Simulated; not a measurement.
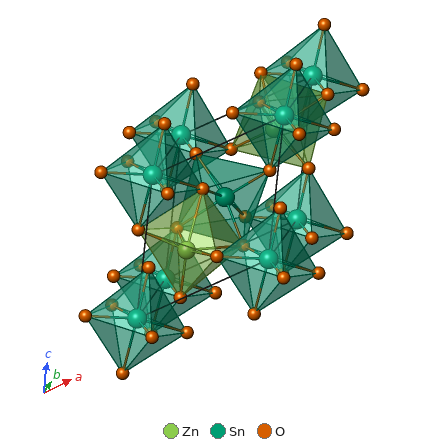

System: substitution (removed Sn, added Ni) in ZnSnO₃. The picture shows the cell.

Structure:
```xyz
10
Lattice="2.6711 1.5422 4.7366 -2.6711 1.5422 4.7366 0.0000 -3.0844 4.7366" Properties=species:S:1:pos:R:3 pbc="T T T"
Zn    0.0000    0.0000    4.0271
Zn    0.0000    0.0000   11.1320
Sn    0.0000    0.0000    0.0270
Sn    0.0000    0.0000    7.1319
O     1.8161   -0.1646    8.1157
O    -0.7655    1.6551    8.1157
O    -1.0505   -1.4905    8.1157
O    -1.6206    0.0517    5.7474
O     0.8550    1.3776    5.7474
O     0.7655   -1.4293    5.7474
```

Calculation: charge states of a point defect in a periodic supercell, each relaxed, energies over the elements' standard states with the Fermi level at the host's valence band top, point-charge and potential alignment terms added, no band filling term, levels over that top; plane waves with PAW datasets; energies extrapolated to zero smearing. Level: PBE, allowed.

```csv
setting,value
host atoms in supercell,40
wave cutoff,420 eV
k mesh,2×2×2
occupations,Gaussian
smearing width,0.01 eV
k shift,"(0.5, 0.5, 0.5) (mesh steps)"
start displacement,0.05 Å
defect kind,substitution
removed element,Sn
added element,Ni
defect place,"(0.0019, 0.0019, 0.0019) (fraction of the host cell vector)"
host gap,1.098 eV
static dielectric xx yy zz,"(14.55, 14.55, 26.55)"
```

What does the calculation give for the formation energy of each charge state against the Fermi level?

The stable charge changes at 1.04 eV (0/−1) above the valence band top. Of the charges run, the lowest is 0 at the valence band top, 0 at mid-gap and −1 at the conduction band bottom, 1.10 eV higher. With the Fermi level at mid-gap the formation energy is 4.0 eV against the elements' standard states.

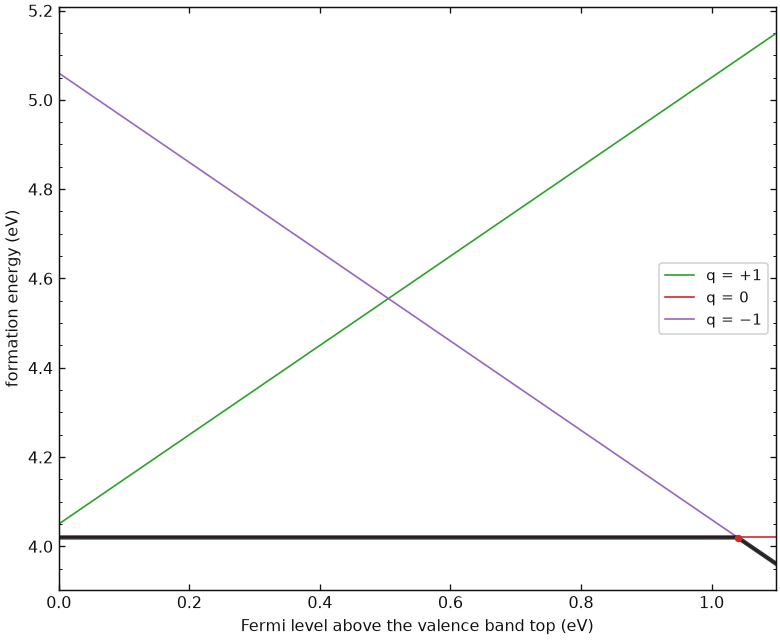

The thick line follows the lowest charge state; the axis spans the host's computed gap.

Caveats: a crossing between the sampled k points may be missed; another magnetic order may lie lower; charged cell in a neutralising background; coarse k mesh; potential alignment in doubt; random start near the defect, other minima possible; small supercell; starting moments lost.

Wall time of the runs with 40 atoms in the input: PBE single point, 13 s on 4 threads of Arm Neoverse V2; PBE relaxation (3 runs), 6.8 to 8.2 min each on 4 threads of Intel Xeon Platinum 8175M (Skylake/Cascade Lake). Launch command: `dft run input.yaml --threads 4 --pin off --max-ram 10240MiB --backend cpu --events-out ev --progress --plain --runs-dir out`. Each time covers all that its run computed. The machines were shared, so the times are rough. The program was a development build.
